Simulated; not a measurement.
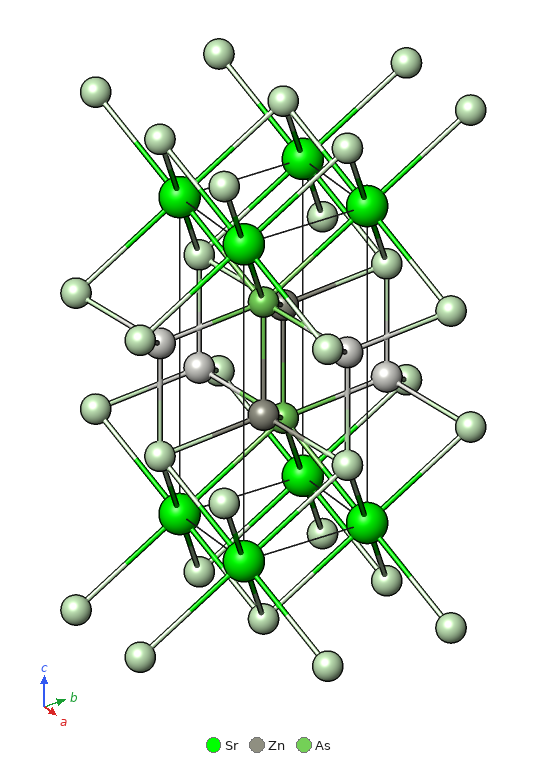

A ball-and-stick rendering, viewed slightly off an axis. One simulation cell is framed, with atoms on its boundary repeated. Atoms of adjacent cells appear where they bond to atoms in the box, in fainter colours.

The input:
```yaml
crystal:
  lattice:
    - [4.2156479968, 0.0, 0.0]
    - [-2.1078239984, 3.6508582587, 0.0]
    - [0.0, 0.0, 7.2671022178]
  atoms:
    - { symbol: Sr, position: [0.0, 0.0, 0.0] }
    - { symbol: Zn, position: [0.6666666667, 0.3333333333, 0.3715805514] }
    - { symbol: Zn, position: [0.3333333333, 0.6666666667, 0.6284194486] }
    - { symbol: As, position: [0.6666666667, 0.3333333333, 0.7278959675] }
    - { symbol: As, position: [0.3333333333, 0.6666666667, 0.2721040325] }
kpoints:
  mp_grid: { grid: [12, 12, 4] }
  band_path:
    path:
      - [[0.0, 0.0, 0.0], [0.5, 5.231959097783e-17, -1.265872935812e-18], [0.3333333333333, 0.3333333333333, -4.718102657314e-19], [0.0, 0.0, 0.0], [-2.548716602617e-35, 3.510606184692e-36, 0.5], [0.5, 5.252045418168e-17, 0.5], [0.3333333333333, 0.3333333333333, 0.5], [-2.548716602617e-35, 3.510606184692e-36, 0.5]]
      - [[0.5, 5.252045418168e-17, 0.5], [0.5, 5.231959097783e-17, -1.265872935812e-18]]
      - [[0.3333333333333, 0.3333333333333, 0.5], [0.3333333333333, 0.3333333333333, -4.718102657314e-19]]
    npoints: 10
hamiltonian:
  xc: pbe
scf:
  occupations: { method: fermi_dirac, width: 0.02 }
  n_extra_bands: 5
output:
  forces: true
  stress: true
  eigenvalues: true
```
Run as:
```sh
dft run input.yaml --threads 4 --pin off --max-ram 5529MiB --backend cpu --events-out ev --progress --plain --runs-dir out
```

Electronic-structure method: DFT, PBE, plane waves, PAW. Parameters: wavefunction cutoff 420 eV, k-point mesh 12×12×4, Fermi-Dirac smearing of 0.02 eV, no spin polarisation.

**What is the band gap, if any?**

A semiconductor at this level, with a gap of 0.32 eV, indirect, though the smallest direct gap is only 7 meV larger.

**What is the pressure at this volume?**

The computed pressure is 1.6 GPa (compressed: it would expand).

The structure comes from a structure listed in the Materials Project. Earlier steps of the study, as a rule a relaxation of our own, may have changed the cell and positions, so they can lie some per cent off the listed ones. It went into a calculation with the program.

Run time: the PBE band structure behind this (5 atoms in its input) took 6.7 s of wall time on 4 threads of Arm Neoverse V2, with a peak memory of 0.56 GiB. The host was shared with other jobs. The program was a development build.
